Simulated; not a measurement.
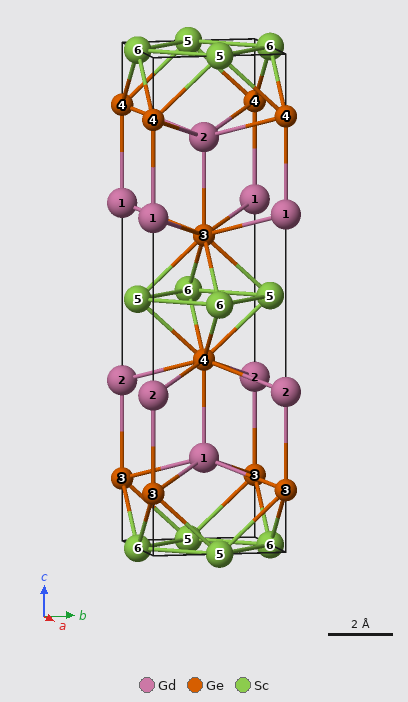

**Figure 1.** The input geometry (ball-and-stick view of the cell 2 times as large as that of the calculation, set on its symmetry axes, seen slightly off an axis; atoms are numbered from 1 in the order of the input). An atom can appear more than once, as a periodic image.

**GdScGe: single-point calculation (part 1 of 2)**

- system: GdScGe (I4/mmm, 6 atoms in the cell)
- method: DFT PBE, scalar-relativistic, plane waves, PAW, spin-polarised

The structure derives from a Materials Project entry. Figures and captions count atoms from 1; the log counts them from 0 in places.

## Input file
```yaml
crystal:
  lattice:
    - [-2.13360717, 2.13360717, 7.8585521]
    - [2.13360717, -2.13360717, 7.8585521]
    - [2.13360717, 2.13360717, -7.8585521]
  atoms:
    - { symbol: Gd, position: [0.67811718, 0.67811718, 0.0], spin: 7.0 }
    - { symbol: Gd, position: [0.32188282, 0.32188282, 0.0], spin: 7.0 }
    - { symbol: Ge, position: [0.12484763, 0.12484763, 0.0] }
    - { symbol: Ge, position: [0.87515237, 0.87515237, 0.0] }
    - { symbol: Sc, position: [0.5, 0.0, 0.5] }
    - { symbol: Sc, position: [0.0, 0.5, 0.5] }
basis:
  ecutwfc: 420
kpoints:
  mp_grid: { grid: [6, 6, 6] }
hamiltonian:
  xc: pbe
scf:
  occupations: { method: gaussian, width: 0.1 }
  lower_state_search: "off"
output:
  forces: true
  stress: true
  eigenvalues: true
  populations: true
  hubbard: { sites: [{ species: Gd, l: f }] }
magnetization:
  spin_polarized: true
```

Run as:
```bash
dft run input.yaml --threads 8 --pin off --max-ram 14336MiB --backend cpu --events-out ev --progress --plain --runs-dir out
```

## The program's output
```
basis.fft_grid_basis auto: the FFT boxes are laid along the combinations [[1, 0, 1], [0, 1, 1], [0, 0, 1]] of the cell's own vectors, 4.267, 4.267 and 8.418 Å long. The dense box has 30×30×60 points. Along the cell's own vectors, as sized, it would have 60×60×60, 4.00 times as many. Of the 16 symmetry operations that the crystal satisfies within crystal.symmetry.tolerance (time reversal apart; of a slab, those that keep its plane) the dense box along the cell's own vectors carries 16, and the one as laid loses 12 of those. basis.fft_grid_basis: typed keeps the cell's own vectors: state it where this run's energies or levels are differenced outside the engine with another run's, or held beside a run that keeps those vectors.
Gd: projections on atomic orbitals take those of the free atom [Kr 4d10] 4f7 5s2 5p6 5d1 6s2, of charge +0.00 (hamiltonian.pseudopotentials.projection_atoms); the dataset's partial waves leave at most 2.5e-4 of an orbital's norm unspanned inside its sphere
Engine: dft, x86_64-unknown-linux-gnu
Pseudopotentials: kind: paw
Pseudopotential: Gd, paw, valence charge 18, recommended cutoff 420 eV (normal), Gd.paw
Pseudopotential: Ge, paw, valence charge 14, recommended cutoff 420 eV (normal), Ge.paw
Pseudopotential: Sc, paw, valence charge 11, recommended cutoff 420 eV (normal), Sc.paw
Functional definition: PBE
  parameter kappa = 0.804
  parameter beta = 0.06672455060314922
  exchange = pbe_x(kappa = kappa, mu = beta*pi^2/3)
  correlation = pbe_c(beta = beta)
Crystal: 6 atoms, lattice volume = 143.097 Å³
Basis set: ecut = 420 eV, 2779 PW (Γ), FFT grids on a1+a3, a2+a3, a3, exchange–correlation on 60×60×120 points (8 copies of the dense FFT grid, shifted against one another)
Bands: 60, of which v1, the nominal top of the filled ones, is band 43 counted from 1 (42 counted from 0)
Symmetry: 16 space group operations
Space group: I4/mmm (ITA 139), of the structure as read, at distance tolerance 5.2e-5 Å
Magnetic group: BNS 139.531 (UNI 1191), of the structure as read, at distance tolerance 5.2e-5 Å
k-points: 30 of 216
Non-local potential: Gd, projectors of the file, l = 0: 3, l = 1: 2, l = 2: 2, l = 3: 3
Non-local potential: Ge, projectors of the file, l = 0: 2, l = 1: 2, l = 2: 3, l = 3: 1
Non-local potential: Sc, projectors of the file, l = 0: 3, l = 1: 2, l = 2: 3, l = 3: 1
PAW form: soft (Blöchl's): semilocal exchange-correlation on the pseudo side does not see the compensation charge
PAW one-centre angular grid: Gd, 590 points (default); XC on 64 Gauss nodes
PAW one-centre angular grid: Ge, 590 points (default); XC on 64 Gauss nodes
PAW one-centre angular grid: Sc, 590 points (default); XC on 64 Gauss nodes
Initial density: superposition of atomic densities (chi_scale 0.1, normalization cell, long waves kept (reshape's long-wave potential 0.00 eV rms))
Starting moments: Σ|m| = 14 μB on 2 of 6 sites
Initial wavefunctions: pseudopotential atomic-orbital guess
Functional: x = pbe(κ = 0.804, μ = 0.2195149727645171), c = pbe(β = 0.06672455060314922)
SCF iter   1: F=—  HF=-31525.568528 eV  |F-HF|=—  |Δ(HF+E_count)|=         —  Δρ=1.92e-1 (↑1.69e-1 ↓1.92e-1)  dr2=9.01e0  dr2_m=4.22e1  M=15.259 μB ∫|m|=15.473 μB  β_m=1.00  ethr=3.10e-3  ⟨swp⟩=6.1  Hψ=13848  notcnv=0
preconditioner: auto → Kerker (q_TF=auto, 2.506 Å⁻¹)  [metal: Δε(μ)=0.004 eV  Ē_g=12.993 eV  σ=0.100 eV  W_gap=0.02  n_scr=42 (ndim 8)  ℏωp=25.2 eV  f_vac=0.000  D(μ)=7.45/eV (n_scr^D=62)]
spin=Collinear: Kerker preconditioning applied to the charge; magnetization (m = ρ↑ − ρ↓) channel mixes plain (no charge-response kernel on spin).
SCF iter   2: F=—  HF=-31517.982663 eV  |F-HF|=—  |Δ(HF+E_count)|=    7.59e0  Δρ=6.29e-2 (↑1.71e-2 ↓6.29e-2)  dr2=7.40e0  dr2_m=1.15e0  M=12.905 μB ∫|m|=13.185 μB  β_m=0.26  ethr=3.10e-3  ⟨swp⟩=2.6  Hψ=7485  notcnv=0  defer=245
Mixer restart at iter 2: flushing history
SCF iter   3: F=—  HF=-31524.615706 eV  |F-HF|=—  |Δ(HF+E_count)|=    6.63e0  Δρ=4.36e-2 (↑1.32e-2 ↓4.36e-2)  dr2=9.03e0  dr2_m=4.40e-1  M=15.050 μB ∫|m|=15.310 μB  β_m=0.50  ethr=3.10e-3  ⟨swp⟩=3.5  Hψ=9073  notcnv=0  defer=171
Mixer restart at iter 3: flushing history
SCF iter   4: F=—  HF=-31525.387123 eV  |F-HF|=—  |Δ(HF+E_count)|=   7.71e-1  Δρ=2.90e-2 (↑9.98e-3 ↓2.90e-2)  dr2=4.34e0  dr2_m=1.78e-1  M=15.240 μB ∫|m|=15.489 μB  β_m=0.99  ethr=3.10e-3  ⟨swp⟩=3.0  Hψ=5904  notcnv=0  defer=131
Mixer restart at iter 4: flushing history
SCF iter   5: F=—  HF=-31527.438544 eV  |F-HF|=—  |Δ(HF+E_count)|=    2.05e0  Δρ=8.73e-3 (↑8.73e-3 ↓8.51e-3)  dr2=9.65e-1  dr2_m=1.29e-3  M=15.361 μB ∫|m|=15.590 μB  β_m=1.00  ethr=3.10e-3  ⟨swp⟩=3.0  Hψ=6916  notcnv=0  defer=138
SCF iter   6: F=—  HF=-31529.035520 eV  |F-HF|=—  |Δ(HF+E_count)|=    1.60e0  Δρ=5.50e-3 (↑5.50e-3 ↓5.10e-3)  dr2=3.50e-1  dr2_m=1.04e-3  M=15.458 μB ∫|m|=15.693 μB  β_m=1.00  ethr=1.12e-3  ⟨swp⟩=2.0  Hψ=5711  notcnv=0  defer=161
SCF iter   7: F=—  HF=-31529.778905 eV  |F-HF|=—  |Δ(HF+E_count)|=   7.43e-1  Δρ=1.84e-3 (↑1.76e-3 ↓1.84e-3)  dr2=1.26e-2  dr2_m=1.51e-3  M=15.556 μB ∫|m|=15.799 μB  β_m=1.00  ethr=4.07e-4  ⟨swp⟩=2.8  Hψ=6825  notcnv=0  defer=199
SCF iter   8: F=—  HF=-31530.171701 eV  |F-HF|=—  |Δ(HF+E_count)|=   3.93e-1  Δρ=1.37e-3 (↑1.37e-3 ↓8.28e-4)  dr2=3.82e-3  dr2_m=6.08e-4  M=15.606 μB ∫|m|=15.863 μB  β_m=1.00  ethr=1.46e-5  ⟨swp⟩=2.0  Hψ=6930  notcnv=0  defer=204
SCF iter   9: F=—  HF=-31530.350959 eV  |F-HF|=—  |Δ(HF+E_count)|=   1.79e-1  Δρ=8.69e-4 (↑4.03e-4 ↓8.69e-4)  dr2=1.68e-3  dr2_m=1.61e-4  M=15.617 μB ∫|m|=15.878 μB  β_m=0.30  ethr=4.44e-6  ⟨swp⟩=2.0  Hψ=6351  notcnv=0  defer=204
SCF iter  10: F=—  HF=-31530.445379 eV  |F-HF|=—  |Δ(HF+E_count)|=   9.44e-2  Δρ=5.07e-4 (↑5.07e-4 ↓3.72e-4)  dr2=9.14e-4  dr2_m=2.09e-4  M=15.638 μB ∫|m|=15.902 μB  β_m=1.00  ethr=1.95e-6  ⟨swp⟩=2.0  Hψ=6256  notcnv=0  defer=204
SCF iter  11: F=—  HF=-31530.491319 eV  |F-HF|=—  |Δ(HF+E_count)|=   4.59e-2  Δρ=1.88e-4 (↑1.88e-4 ↓1.71e-4)  dr2=2.61e-5  dr2_m=3.19e-5  M=15.657 μB ∫|m|=15.925 μB  β_m=1.00  ethr=1.06e-6  ⟨swp⟩=2.0  Hψ=5822  notcnv=0  defer=204
SCF iter  12: F=—  HF=-31530.515289 eV  |F-HF|=—  |Δ(HF+E_count)|=   2.40e-2  Δρ=3.35e-4 (↑1.51e-4 ↓3.35e-4)  dr2=2.86e-4  dr2_m=3.50e-5  M=15.672 μB ∫|m|=15.944 μB  β_m=1.00  ethr=3.03e-8  ⟨swp⟩=2.7  Hψ=6193  notcnv=0  defer=204
SCF iter  13: F=—  HF=-31530.527153 eV  |F-HF|=—  |Δ(HF+E_count)|=   1.19e-2  Δρ=2.67e-4 (↑1.90e-4 ↓2.67e-4)  dr2=3.61e-4  dr2_m=1.01e-5  M=15.681 μB ∫|m|=15.956 μB  β_m=0.30  ethr=3.03e-8  ⟨swp⟩=2.0  Hψ=5861  notcnv=0  defer=209
Mixer restart at iter 13: flushing history
spin-set hold released at iteration 13 (settled: charge residual and site-moment steps within their bounds): the magnetisation degrees of freedom join the quasi-Newton model from the next iteration; the mixer history was flushed
SCF iter  14: F=—  HF=-31530.533419 eV  |F-HF|=—  |Δ(HF+E_count)|=   6.27e-3  Δρ=1.84e-4 (↑1.38e-4 ↓1.84e-4)  dr2=1.55e-4  dr2_m=8.47e-6  M=15.683 μB ∫|m|=15.959 μB  β_m=0.65  ethr=3.03e-8  ⟨swp⟩=2.0  Hψ=5831  notcnv=0  defer=214
SCF iter  15: F=—  HF=-31530.539846 eV  |F-HF|=—  |Δ(HF+E_count)|=   6.43e-3  Δρ=2.94e-4 (↑2.10e-4 ↓2.94e-4)  dr2=4.53e-4  dr2_m=1.05e-5  M=15.695 μB ∫|m|=15.973 μB  β_m=0.54  ethr=3.03e-8  ⟨swp⟩=3.2  Hψ=7486  notcnv=0  defer=220
SCF iter  16: F=—  HF=-31530.539756 eV  |F-HF|=—  |Δ(HF+E_count)|=   9.05e-5  Δρ=6.90e-5 (↑5.63e-5 ↓6.90e-5)  dr2=1.03e-5  dr2_m=3.44e-6  M=15.693 μB ∫|m|=15.970 μB  β_m=0.75  ethr=3.03e-8  ⟨swp⟩=2.4  Hψ=5924  notcnv=0  defer=231
SCF iter  17: F=—  HF=-31530.539741 eV  |F-HF|=—  |Δ(HF+E_count)|=   1.43e-5  Δρ=4.12e-5 (↑4.12e-5 ↓3.39e-5)  dr2=3.18e-6  dr2_m=1.39e-6  M=15.696 μB ∫|m|=15.973 μB  β_m=0.88  ethr=1.20e-8  ⟨swp⟩=2.0  Hψ=5084  notcnv=0  defer=241
SCF iter  18: F=—  HF=-31530.539744 eV  |F-HF|=—  |Δ(HF+E_count)|=   3.12e-6  Δρ=2.50e-5 (↑1.91e-5 ↓2.50e-5)  dr2=8.06e-7  dr2_m=5.07e-7  M=15.697 μB ∫|m|=15.975 μB  β_m=0.94  ethr=3.70e-9  ⟨swp⟩=2.0  Hψ=5835  notcnv=0  defer=241
SCF iter  19: F=—  HF=-31530.539746 eV  |F-HF|=—  |Δ(HF+E_count)|=   1.76e-6  Δρ=1.19e-5 (↑1.19e-5 ↓8.48e-6)  dr2=1.26e-7  dr2_m=1.15e-7  M=15.699 μB ∫|m|=15.977 μB  β_m=0.97  ethr=9.37e-10  ⟨swp⟩=2.1  Hψ=5965  notcnv=0  defer=241
SCF iter  20: F=—  HF=-31530.539747 eV  |F-HF|=—  |Δ(HF+E_count)|=   3.05e-7  Δρ=8.14e-6 (↑6.71e-6 ↓8.14e-6)  dr2=1.28e-7  dr2_m=4.16e-8  M=15.700 μB ∫|m|=15.978 μB  β_m=0.98  ethr=1.16e-10  ⟨swp⟩=13.6  Hψ=17627  notcnv=0
iter 21 met the thresholds in force, and the SCF goes on: an eigenvalue changes by 1.06 meV, over its tolerance of 0.50 meV (output.eigenvalues, Limitations)
SCF iter  21: F=-31530.539747 eV  HF=-31530.539747 eV  |F-HF|=6.05e-8  |Δ(HF+E_count)|=   1.18e-7  Δρ=2.81e-6 (↑2.63e-6 ↓2.81e-6)  dr2=3.56e-8  dr2_m=3.43e-9  M=15.701 μB ∫|m|=15.978 μB  β_m=0.91  ethr=1.16e-10  ⟨swp⟩=3.0  Hψ=12598  notcnv=0
SCF iter  22: F=-31530.539747 eV  HF=-31530.539747 eV  |F-HF|=1.01e-8  |Δ(HF+E_count)|=  2.47e-10  Δρ=1.34e-6 (↑1.34e-6 ↓6.86e-7)  dr2=1.28e-8  dr2_m=5.20e-10  M=15.701 μB ∫|m|=15.979 μB  ethr=4.13e-11  ⟨swp⟩=2.6  Hψ=12427  notcnv=0
SCF 1 converged in 22 iterations: F = -31530.539747 eV  dr2 = 1.28e-8
  greatest PAW one-centre occupation: 0.999 electrons in one spin orbital (limit 2), on the Gd atom at site 1 (counted from 0), in its partial waves of l = 0
```

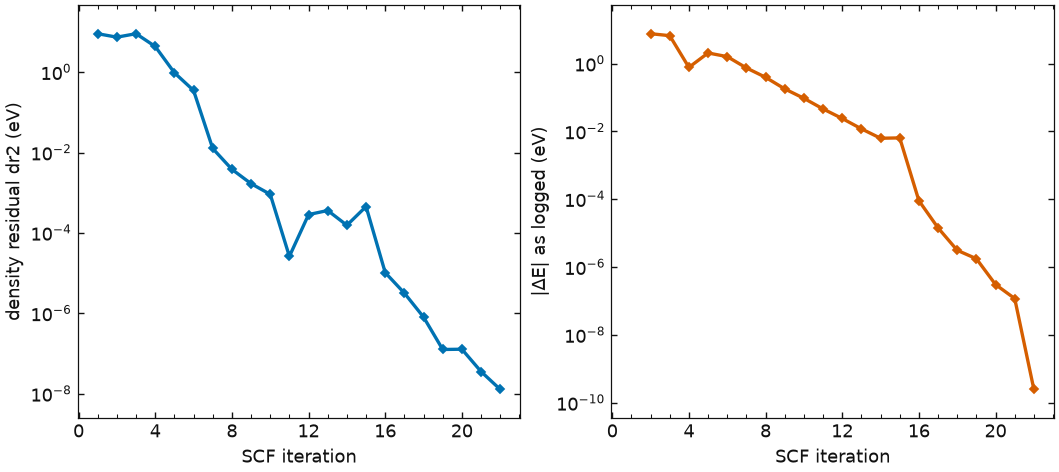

**Figure 2.** Convergence of the self-consistent field: density residual dr2 and size of the energy change against the SCF iteration. The residual falls unevenly and jumps up by a factor of two or more 2 times on the way down.

```
SCF converged after 22 iterations
an eigenvalue changed by more than its tolerance at an iteration that met the thresholds in force, so the SCF went on 1 time: the last check found none over its tolerance
Magnetization: 15.7007 μB (50.8503 up, 35.1497 down)
Absolute magnetization: 15.9841 μB (∫|ρ↑−ρ↓|, with the PAW one-centre terms)
Spin contamination: 0.0882 ħ² per cell (⟨S²⟩ above its minimum at these occupations)
Per-site moments (μB) at R_I (Å): [(7.2011908979968355, 1.2774393275724292), (7.2011908979968355, 1.2774393275724292), (-0.05498702777008915, 1.195729138811461), (-0.05498702777008846, 1.195729138811461), (0.1516070206169139, 1.195729138811461), (0.1516070206169149, 1.195729138811461)]
Free energy (F): -31530.539747 eV
Harris-Foulkes:  -31530.539747 eV  (|F-HF|=1.01e-8)
Internal energy: -31530.517307 eV  (E = F + TS)
E sigma→0 (E₀):  -31530.528527 eV
Entropy (-TS):   -0.022440 eV (-3.740 meV/atom)
Fermi energy:    11.751691 eV
```

Run time: the PBE single point behind this (6 atoms in its input) took 3.9 s of wall time on 8 threads of AMD EPYC 9R45 (Zen 5), with a peak memory of 1.1 GiB. The host was shared, and the program was a development build.
